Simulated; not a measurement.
# Geometry relaxation, with input and output: Co$_{2}$N (part 1 of 2)

The run: geometry relaxation of Co$_{2}$N (Pnnm, 6 atoms in the cell). Method and program: DFT RPBE + D4, scalar-relativistic, plane waves, PAW, spin-polarised.

The structure derives from an entry of the Crystallography Open Database. It belongs to a series of runs on one base structure; here: volume × 0.96.

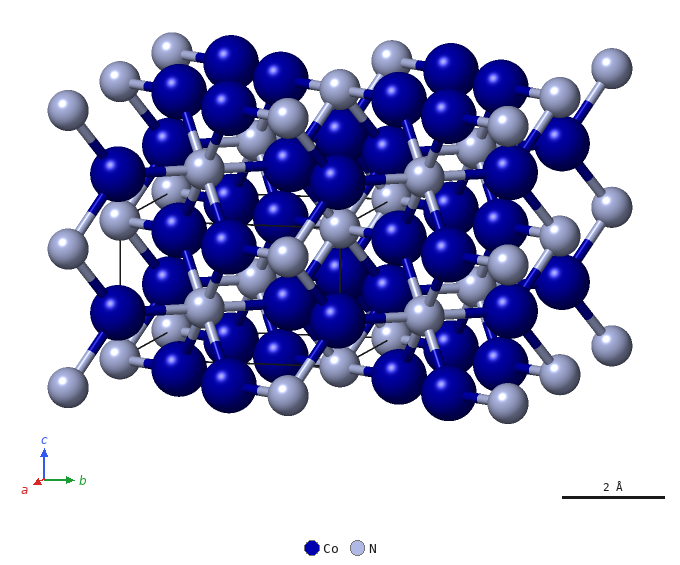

*The structure as given in the input (ball-and-stick view of the cell of the calculation, repeated 2 × 2 × 2, seen slightly off an axis). An atom can appear more than once, as a periodic image.*

Near neighbours in the periodic cell (some may lie outside the picture): Co has 3 N at 1.83 to 1.86 Å; N has 6 Co at 1.83 to 1.86 Å.

Input file
```yaml
crystal:
  lattice:
    - [4.1416363163, 0.0, 0.0]
    - [0.0, 4.4709712462, 0.0]
    - [0.0, 0.0, 2.7582812064]
  atoms:
    - { symbol: Co, position: [0.740029378, 0.6699318092, 0.0], spin: 0.05 }
    - { symbol: Co, position: [0.240029378, 0.8300681908, 0.5], spin: 0.05 }
    - { symbol: Co, position: [0.259970622, 0.3300681908, 0.0], spin: 0.05 }
    - { symbol: Co, position: [0.759970622, 0.1699318092, 0.5], spin: 0.05 }
    - { symbol: "N", position: [0.0, 0.0, 0.0] }
    - { symbol: "N", position: [0.5, 0.5, 0.5] }
basis:
  ecutwfc: 420
  ecutrho_ratio: 4
kpoints:
  mp_grid: { grid: [6, 6, 8] }
hamiltonian:
  xc: rpbe
  dispersion: d4
scf:
  occupations: { method: gaussian, width: 0.05 }
output:
  forces: true
  stress: true
  eigenvalues: true
  populations: true
magnetization:
  spin_polarized: true
relax:
  f_tol: 0.01
  max_steps: 40
  cell: { stress_tol: 0.1, fix: [volume] }
```

Run on 4 threads of Intel Xeon (Granite Rapids), 144 GiB of memory available, shared host.

Launched with:
```bash
dft run input.yaml --threads 4 --pin off --max-ram 8192MiB --backend cpu --events-out ev --progress --plain --runs-dir out
```

Output
```
Engine: dft, x86_64-unknown-linux-gnu
Pseudopotentials: kind: paw
Pseudopotential: Co, paw, valence charge 17, recommended cutoff 420 eV (normal), Co.paw
Pseudopotential: N, paw, valence charge 5, recommended cutoff 420 eV (normal), N.paw
Functional definition: RPBE
  parameter kappa = 0.804
  parameter beta = 0.06672455060314922
  exchange = rpbe_x(kappa = kappa, mu = beta*pi^2/3)
  correlation = pbe_c(beta = beta)
Crystal: 6 atoms, lattice volume = 51.075 Å³
Basis set: ecut = 420 eV, 999 PW (Γ), exchange–correlation on 60×60×40 points (8 copies of the dense FFT grid, shifted against one another)
Bands: 47, of which v1, the nominal top of the filled ones, is band 39 counted from 1 (38 counted from 0)
Symmetry: 8 space group operations
Space group: Pnnm (ITA 58), of the structure as read, at distance tolerance 3.7e-5 Å
Magnetic group: BNS 58.393 (UNI 491), of the structure as read, at distance tolerance 3.7e-5 Å
k-points: 80 of 288
Non-local potential: Co, projectors of the file, l = 0: 3, l = 1: 2, l = 2: 3, l = 3: 1
Non-local potential: N, projectors of the file, l = 0: 2, l = 1: 2, l = 2: 1
PAW form: soft (Blöchl's): semilocal exchange-correlation on the pseudo side does not see the compensation charge
PAW frozen core: Co, regenerated for the run's functional, and the local potential with it (the file was generated under x = pbe(κ = 0.804, μ = 0.2195149727645171), c = pbe(β = 0.06672455060314922))
PAW frozen core: N, regenerated for the run's functional, and the local potential with it (the file was generated under x = pbe(κ = 0.804, μ = 0.2195149727645171), c = pbe(β = 0.06672455060314922))
PAW one-centre angular grid: Co, 590 points (default); XC on 64 Gauss nodes
PAW one-centre angular grid: N, 110 points (default); XC on 64 Gauss nodes
Initial density: superposition of atomic densities (chi_scale 0.1, normalization cell, long waves kept (reshape's long-wave potential 0.00 eV rms))
Starting moments: Σ|m| = 0.2 μB on 4 of 6 sites
Initial wavefunctions: pseudopotential atomic-orbital guess
Functional: x = rpbe, c = pbe(β = 0.06672455060314922)
iter 1 solved again at ethr=1.53e-3 eV; its pass at ethr=3.10e-3 eV (dr2=1.19e0 eV) is discarded
SCF iter   1: F=—  HF=-21289.860111 eV  |F-HF|=—  |Δ(HF+E_count)|=         —  Δρ=3.95e-2 (↑3.95e-2 ↓3.87e-2)  dr2=1.19e0  dr2_m=4.92e-4  M=0.167 μB ∫|m|=0.183 μB  β_m=0.30  ethr=1.53e-3  ⟨swp⟩=1.0  Hψ=31735  notcnv=0
Mixer restart at iter 1: flushing history
preconditioner: auto → Kerker (q_TF=auto, 2.928 Å⁻¹)  [metal: Δε(μ)=0.005 eV  Ē_g=7.482 eV  σ=0.050 eV  W_gap=0.05  n_scr=20 (ndim 8)  ℏωp=35.2 eV  f_vac=0.000  D(μ)=5.68/eV (n_scr^D=72)]
spin=Collinear: Kerker preconditioning applied to the charge; magnetization (m = ρ↑ − ρ↓) channel mixes plain (no charge-response kernel on spin).
SCF iter   2: F=—  HF=-21292.208534 eV  |F-HF|=—  |Δ(HF+E_count)|=    2.35e0  Δρ=2.52e-2 (↑2.52e-2 ↓2.43e-2)  dr2=3.89e-1  dr2_m=2.37e-4  M=0.169 μB ∫|m|=0.183 μB  β_m=0.40  ethr=1.53e-3  ⟨swp⟩=2.0  Hψ=8721  notcnv=0
SCF iter   3: F=—  HF=-21295.642825 eV  |F-HF|=—  |Δ(HF+E_count)|=    3.43e0  Δρ=2.06e-2 (↑2.06e-2 ↓2.01e-2)  dr2=4.66e-1  dr2_m=1.04e-4  M=0.171 μB ∫|m|=0.185 μB  β_m=0.70  ethr=4.99e-4  ⟨swp⟩=2.0  Hψ=11288  notcnv=0  defer=223
SCF iter   4: F=—  HF=-21298.844768 eV  |F-HF|=—  |Δ(HF+E_count)|=    3.20e0  Δρ=1.59e-2 (↑1.49e-2 ↓1.59e-2)  dr2=3.90e-1  dr2_m=1.59e-4  M=0.155 μB ∫|m|=0.171 μB  β_m=0.74  ethr=4.99e-4  ⟨swp⟩=3.0  Hψ=13045  notcnv=0  defer=312
SCF iter   5: F=—  HF=-21298.945774 eV  |F-HF|=—  |Δ(HF+E_count)|=   1.01e-1  Δρ=6.50e-3 (↑6.50e-3 ↓5.54e-3)  dr2=3.12e-2  dr2_m=1.59e-4  M=0.140 μB ∫|m|=0.156 μB  β_m=0.87  ethr=4.99e-4  ⟨swp⟩=3.0  Hψ=13472  notcnv=0  defer=312
SCF iter   6: F=—  HF=-21298.958559 eV  |F-HF|=—  |Δ(HF+E_count)|=         —  Δρ=4.26e-3 (↑4.26e-3 ↓1.29e-3)  dr2=5.52e-3  dr2_m=1.94e-3  M=0.089 μB ∫|m|=0.102 μB  β_m=0.87  ethr=4.00e-5  ⟨swp⟩=2.0  Hψ=11712  notcnv=0  defer=312
Mixer restart at iter 6: flushing history
SCF iter   7: F=—  HF=-21298.959842 eV  |F-HF|=—  |Δ(HF+E_count)|=   1.28e-3  Δρ=3.04e-3 (↑7.23e-4 ↓3.04e-3)  dr2=3.10e-3  dr2_m=9.38e-4  M=0.061 μB ∫|m|=0.070 μB  β_m=0.82  ethr=7.08e-6  ⟨swp⟩=2.0  Hψ=14728  notcnv=0  defer=312
SCF iter   8: F=—  HF=-21298.959191 eV  |F-HF|=—  |Δ(HF+E_count)|=   6.51e-4  Δρ=2.28e-3 (↑2.28e-3 ↓4.77e-4)  dr2=1.72e-3  dr2_m=4.98e-4  M=0.049 μB ∫|m|=0.057 μB  β_m=0.84  ethr=3.98e-6  ⟨swp⟩=2.0  Hψ=14705  notcnv=0  defer=312
SCF iter   9: F=—  HF=-21298.958794 eV  |F-HF|=—  |Δ(HF+E_count)|=   3.97e-4  Δρ=8.71e-4 (↑3.09e-4 ↓8.71e-4)  dr2=1.38e-4  dr2_m=1.49e-4  M=0.028 μB ∫|m|=0.032 μB  β_m=0.91  ethr=2.21e-6  ⟨swp⟩=3.0  Hψ=14180  notcnv=0  defer=312
SCF iter  10: F=—  HF=-21298.958762 eV  |F-HF|=—  |Δ(HF+E_count)|=   3.15e-5  Δρ=4.42e-4 (↑2.02e-4 ↓4.42e-4)  dr2=3.23e-5  dr2_m=4.54e-5  M=0.014 μB ∫|m|=0.016 μB  β_m=0.87  ethr=1.76e-7  ⟨swp⟩=2.0  Hψ=9953  notcnv=0  defer=312
SCF iter  11: F=—  HF=-21298.958756 eV  |F-HF|=—  |Δ(HF+E_count)|=   6.41e-6  Δρ=1.05e-4 (↑1.05e-4 ↓3.51e-5)  dr2=1.88e-6  dr2_m=2.08e-6  M=0.003 μB ∫|m|=0.004 μB  β_m=0.94  ethr=4.14e-8  ⟨swp⟩=2.3  Hψ=12005  notcnv=0  defer=312
SCF iter  12: F=—  HF=-21298.958756 eV  |F-HF|=—  |Δ(HF+E_count)|=   9.20e-8  Δρ=4.47e-5 (↑4.47e-5 ↓1.23e-5)  dr2=5.74e-7  dr2_m=3.01e-7  M=0.001 μB ∫|m|=0.001 μB  β_m=0.97  ethr=2.42e-9  ⟨swp⟩=2.4  Hψ=12316  notcnv=0  defer=312
SCF iter  13: F=—  HF=-21298.958756 eV  |F-HF|=—  |Δ(HF+E_count)|=   4.99e-8  Δρ=1.37e-5 (↑1.37e-5 ↓7.04e-6)  dr2=2.06e-8  dr2_m=4.70e-8  M=-0.000 μB ∫|m|=0.000 μB  β_m=0.98  ethr=7.35e-10  ⟨swp⟩=1.6  Hψ=9602  notcnv=0  defer=312
SCF iter  14: F=—  HF=-21298.958756 eV  |F-HF|=—  |Δ(HF+E_count)|=   3.60e-9  Δρ=1.98e-6 (↑7.56e-7 ↓1.98e-6)  dr2=1.50e-9  dr2_m=5.19e-10  M=0.000 μB ∫|m|=0.000 μB  β_m=0.99  ethr=2.64e-11  ⟨swp⟩=2.0  Hψ=10863  notcnv=0  defer=312
SCF iter  15: F=-21298.958756 eV  HF=-21298.958756 eV  |F-HF|=2.55e-11  |Δ(HF+E_count)|=  1.53e-10  Δρ=3.38e-7 (↑3.38e-7 ↓2.19e-7)  dr2=7.94e-11  dr2_m=1.69e-11  M=-0.000 μB ∫|m|=0.000 μB  ethr=1.92e-12  ⟨swp⟩=6.5  Hψ=21703  notcnv=0
WARN: the starting moments were not kept: the SCF closed with an absolute magnetisation of 2.9e-5 μB, where they sum to 0.2 μB in size (4 sites). That is at most 0.1 of that sum. Measured as dr2_m measures the in/out step, that magnetisation stands 5.5e-10 eV from none, at or under the dr2_threshold of 1.0e-7 eV: it is no larger than a step whose dr2_m would equal this threshold. The system may hold no moment; this SCF shows only that its start led to no more than that. To try another start: raise the starting moments (crystal.atoms[].spin, magnetization.per_species, magnetization.initial_magnetization, or on a non-collinear deck that types none of these the spinor_matrix: blocks that start its atoms; where the total moment is fixed, keep their sum and leave initial_magnetization as it is; typed ones take the place of any that the run laid by itself, positive ones on a crystal's lanthanoids without a Hubbard term where scf.initial_density.shell_occupations: [] is typed) or, if the notice of its spin-set hold's release reads "site moments contracting" or "site moments show no strong build", lengthen the hold (scf.mixing.spin_hold: { on: { confirm: 4 } }). Each may lead to a state that holds a moment. A second SCF, from the converged charge density, with the starting moments and any scf.initial_density.shell_occupations laid on it anew, would have followed, and was not run: the deck does not ask for one (magnetization.retry_lost_moments is false, the default). To let it run, set magnetization.retry_lost_moments: true and run the deck again, where that key's refused combinations let it; where memory then withholds it, that run's warning says so.
SCF 1 converged in 15 iterations: F = -21298.958756 eV  dr2 = 7.94e-11
  greatest PAW one-centre occupation: 1.001 electrons in one spin orbital (limit 2), on the Co atom at site 3 (counted from 0), in its partial waves of l = 1
relax step   1: F+E_penalty+E_count = -21298.95875609 eV  Δ(F+E_penalty+E_count) = +0.000e0 eV  max|allowed force component| = 5.468e-2 eV/Å  Δτ_max = 0.0000 Å  P = +12.206 GPa  Ω = 51.075 Å³  fix = [volume]  reactions: volume +12.206 GPa  (15 SCF iters, dr2 threshold 1.00e-7 eV, accepted)
Initial density: handed on by an earlier stage of this run
Starting moments: Σ|m| = 0.2 μB on 4 of 6 sites; this step starts from the density that it was given
Initial wavefunctions: those handed on with the density
iter 1 solved again at ethr=1.62e-7 eV; its pass at ethr=3.10e-3 eV (dr2=1.27e-4 eV) is discarded
SCF iter   1: F=—  HF=-21298.959277 eV  |F-HF|=—  |Δ(HF+E_count)|=         —  Δρ=5.74e-4 (↑5.74e-4 ↓5.32e-4)  dr2=1.21e-4  dr2_m=9.92e-7  M=-0.000 μB ∫|m|=0.000 μB  β_m=0.65  ethr=1.62e-7  ⟨swp⟩=2.1  Hψ=29603  notcnv=0
preconditioner: auto → none  [metal: Δε(μ)=0.006 eV  Ē_g=7.597 eV  σ=0.050 eV  W_gap=0.06  n_scr=8 (ndim 8)  ℏωp=35.2 eV  f_vac=0.000  D(μ)=5.74/eV (n_scr^D=72)]
SCF iter   2: F=—  HF=-21298.959253 eV  |F-HF|=—  |Δ(HF+E_count)|=   2.42e-5  Δρ=2.44e-4 (↑2.44e-4 ↓2.36e-4)  dr2=5.77e-5  dr2_m=1.23e-7  M=-0.000 μB ∫|m|=0.000 μB  β_m=0.44  ethr=1.55e-7  ⟨swp⟩=2.0  Hψ=11145  notcnv=0
SCF iter   3: F=—  HF=-21298.959254 eV  |F-HF|=—  |Δ(HF+E_count)|=   7.15e-7  Δρ=1.46e-4 (↑1.46e-4 ↓1.37e-4)  dr2=8.49e-6  dr2_m=7.73e-8  M=-0.000 μB ∫|m|=0.000 μB  β_m=0.44  ethr=7.40e-8  ⟨swp⟩=2.0  Hψ=11190  notcnv=0
SCF iter   4: F=—  HF=-21298.959253 eV  |F-HF|=—  |Δ(HF+E_count)|=   9.74e-7  Δρ=6.15e-5 (↑6.15e-5 ↓5.80e-5)  dr2=1.32e-6  dr2_m=1.68e-8  M=-0.000 μB ∫|m|=0.000 μB  β_m=0.43  ethr=1.09e-8  ⟨swp⟩=2.0  Hψ=9864  notcnv=0
SCF iter   5: F=—  HF=-21298.959253 eV  |F-HF|=—  |Δ(HF+E_count)|=   5.26e-7  Δρ=1.95e-5 (↑1.95e-5 ↓1.90e-5)  dr2=1.43e-7  dr2_m=2.16e-9  M=-0.000 μB ∫|m|=0.000 μB  β_m=0.57  ethr=1.70e-9  ⟨swp⟩=2.9  Hψ=13909  notcnv=0
SCF iter   6: F=—  HF=-21298.959254 eV  |F-HF|=—  |Δ(HF+E_count)|=   5.22e-7  Δρ=6.19e-6 (↑6.00e-6 ↓6.19e-6)  dr2=4.64e-8  dr2_m=7.20e-11  M=-0.000 μB ∫|m|=0.000 μB  β_m=0.76  ethr=1.84e-10  ⟨swp⟩=2.0  Hψ=11217  notcnv=0
SCF iter   7: F=-21298.959254 eV  HF=-21298.959254 eV  |F-HF|=6.26e-8  |Δ(HF+E_count)|=   1.67e-7  Δρ=6.78e-6 (↑6.71e-6 ↓6.78e-6)  dr2=7.20e-8  dr2_m=9.57e-13  M=-0.000 μB ∫|m|=0.000 μB  ethr=5.95e-11  ⟨swp⟩=2.0  Hψ=24395  notcnv=0
the starting moments were not kept: the SCF closed with an absolute magnetisation of 7.0e-6 μB, where they sum to 0.2 μB in size (4 sites). That is at most 0.1 of that sum. Measured as dr2_m measures the in/out step, that magnetisation stands 3.0e-11 eV from none, at or under the dr2_threshold of 1.9e-7 eV: it is no larger than a step whose dr2_m would equal this threshold.
SCF 2 converged in 7 iterations: F = -21298.959254 eV  dr2 = 7.20e-8
relax step   2: F+E_penalty+E_count = -21298.95925375 eV  Δ(F+E_penalty+E_count) = -4.977e-4 eV  max|allowed force component| = 4.356e-2 eV/Å  Δτ_max = 0.0025 Å  P = +12.115 GPa  Ω = 51.075 Å³  energy of the carried Pulay correction = +1.153e-15 eV  fix = [volume]  reactions: volume +12.115 GPa  (7 SCF iters, dr2 threshold 1.87e-7 eV, accepted)
iter 1 solved again at ethr=2.39e-6 eV; its pass at ethr=3.10e-3 eV (dr2=1.86e-3 eV) is discarded
SCF iter   1: F=—  HF=-21298.960391 eV  |F-HF|=—  |Δ(HF+E_count)|=         —  Δρ=2.20e-3 (↑2.20e-3 ↓2.04e-3)  dr2=1.79e-3  dr2_m=1.46e-5  M=-0.000 μB ∫|m|=0.000 μB  β_m=0.65  ethr=2.39e-6  ⟨swp⟩=2.7  Hψ=30255  notcnv=0
preconditioner: auto → none  [metal: Δε(μ)=0.010 eV  Ē_g=7.583 eV  σ=0.050 eV  W_gap=0.11  n_scr=8 (ndim 8)  ℏωp=35.2 eV  f_vac=0.000  D(μ)=5.70/eV (n_scr^D=72)]
SCF iter   2: F=—  HF=-21298.960040 eV  |F-HF|=—  |Δ(HF+E_count)|=   3.51e-4  Δρ=9.31e-4 (↑9.31e-4 ↓9.00e-4)  dr2=8.35e-4  dr2_m=1.81e-6  M=-0.000 μB ∫|m|=0.000 μB  β_m=0.44  ethr=2.29e-6  ⟨swp⟩=2.0  Hψ=11138  notcnv=0
SCF iter   3: F=—  HF=-21298.960051 eV  |F-HF|=—  |Δ(HF+E_count)|=   1.09e-5  Δρ=5.55e-4 (↑5.55e-4 ↓5.23e-4)  dr2=1.25e-4  dr2_m=1.12e-6  M=-0.000 μB ∫|m|=0.000 μB  β_m=0.44  ethr=1.07e-6  ⟨swp⟩=2.0  Hψ=11198  notcnv=0
SCF iter   4: F=—  HF=-21298.960036 eV  |F-HF|=—  |Δ(HF+E_count)|=   1.45e-5  Δρ=2.38e-4 (↑2.38e-4 ↓2.24e-4)  dr2=1.98e-5  dr2_m=2.49e-7  M=-0.000 μB ∫|m|=0.000 μB  β_m=0.43  ethr=1.60e-7  ⟨swp⟩=2.0  Hψ=9774  notcnv=0
SCF iter   5: F=—  HF=-21298.960044 eV  |F-HF|=—  |Δ(HF+E_count)|=   7.55e-6  Δρ=7.62e-5 (↑7.62e-5 ↓7.37e-5)  dr2=2.12e-6  dr2_m=3.22e-8  M=-0.000 μB ∫|m|=0.000 μB  β_m=0.57  ethr=2.53e-8  ⟨swp⟩=2.9  Hψ=13615  notcnv=0
SCF iter   6: F=—  HF=-21298.960052 eV  |F-HF|=—  |Δ(HF+E_count)|=   7.67e-6  Δρ=2.35e-5 (↑2.35e-5 ↓2.35e-5)  dr2=6.78e-7  dr2_m=9.73e-10  M=-0.000 μB ∫|m|=0.000 μB  β_m=0.75  ethr=2.72e-9  ⟨swp⟩=2.1  Hψ=11278  notcnv=0
SCF iter   7: F=—  HF=-21298.960054 eV  |F-HF|=—  |Δ(HF+E_count)|=   2.05e-6  Δρ=8.01e-6 (↑7.95e-6 ↓8.01e-6)  dr2=1.02e-7  dr2_m=3.79e-12  M=-0.000 μB ∫|m|=0.000 μB  β_m=0.83  ethr=8.69e-10  ⟨swp⟩=2.2  Hψ=11807  notcnv=0
SCF iter   8: F=-21298.960054 eV  HF=-21298.960054 eV  |F-HF|=3.16e-8  |Δ(HF+E_count)|=   2.25e-7  Δρ=4.70e-6 (↑4.67e-6 ↓4.70e-6)  dr2=3.63e-8  dr2_m=5.17e-13  M=-0.000 μB ∫|m|=0.000 μB  ethr=1.31e-10  ⟨swp⟩=2.0  Hψ=25896  notcnv=0
the starting moments were not kept: the SCF closed with an absolute magnetisation of 5.6e-7 μB, where they sum to 0.2 μB in size (4 sites). That is at most 0.1 of that sum. Measured as dr2_m measures the in/out step, that magnetisation stands 1.4e-13 eV from none, at or under the dr2_threshold of 1.2e-7 eV: it is no larger than a step whose dr2_m would equal this threshold.
SCF 3 converged in 8 iterations: F = -21298.960054 eV  dr2 = 3.63e-8
  greatest PAW one-centre occupation: 1.001 electrons in one spin orbital (limit 2), on the Co atom at site 2 (counted from 0), in its partial waves of l = 1
```

The run behind this (6 atoms in its input) took 17 s of wall time on 4 threads of Intel Xeon 6975P-C (Granite Rapids). The machine was shared, and the program was a development build.
